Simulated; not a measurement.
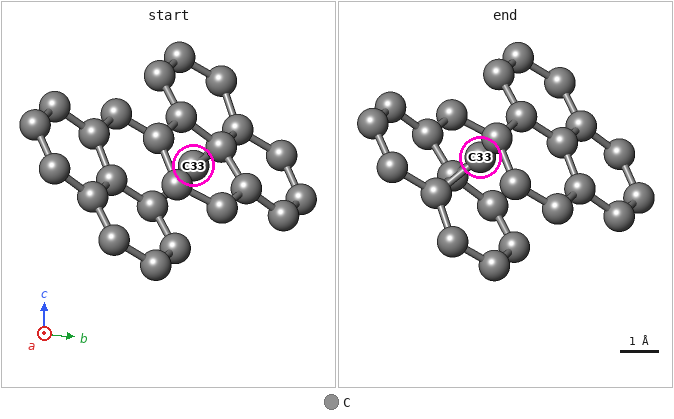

The two relaxed end points of a path for a defect cell of composition C (33 atoms in the cell). Style: ball-and-stick. Shown: the atoms within 3.7 Å of the middle of the path, along the a axis. The moving atom is ringed, with any periodic copies. Bonds to atoms that aren't drawn are left out.

Theory: DFT PBE+D3(BJ), scalar-relativistic, plane waves, PAW.

Settings: plane-wave cutoff 420 eV; k-point mesh 2 × 2 × 2; Gaussian smearing 0.02 eV; 5 movable images; climbing image.

What barrier does the band find between them, and by what path?

Answer. The barrier is about 1.15 eV in both directions, with image 3 at the top; the ends have the same energy. A C atom travels furthest, 1.36 Å from end to end, roughly along [−1 −3 0], on a path that bends up to 0.18 Å away from the straight line. At the highest image its nearest neighbour (C) is 1.99 Å away, against 1.48 Å at the start, and the surrounding atoms stand up to 0.11 Å off the mean of their end positions. Breaking: 2 C–C (1.48–1.52 → 2.59–2.80 Å). Forming: 2 C–C (2.59–2.80 → 1.48–1.52 Å). The band converged in 7 iterations. The largest component of the band force went from 1.2 to 0.03 eV/Å. The climbing image converged on the top of the path. Its curvatures weren't checked.

Energies of the converged images:

```tsv
image	path (Å)	E (eV)
0	0.00	0.000
1	0.31	0.153
2	0.62	0.598
3	0.93	1.146
4	1.24	0.598
5	1.55	0.153
6	1.87	0.000
```

The geometry at the top of the path:

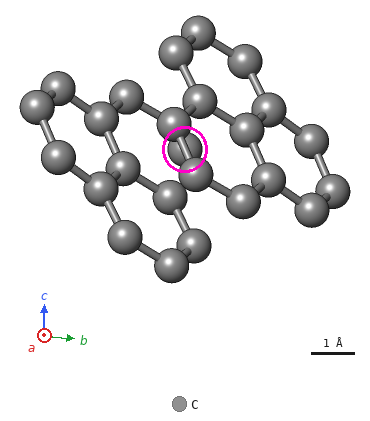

Limits of the set-up: the periodic images lie only 6.6 Å apart, so the values are limited by the cell's size.

The run took 2.7 min on 4 threads of Intel(R) Xeon(R) Processor @ 2.70GHz (shared host), peak memory 1.4 GiB.
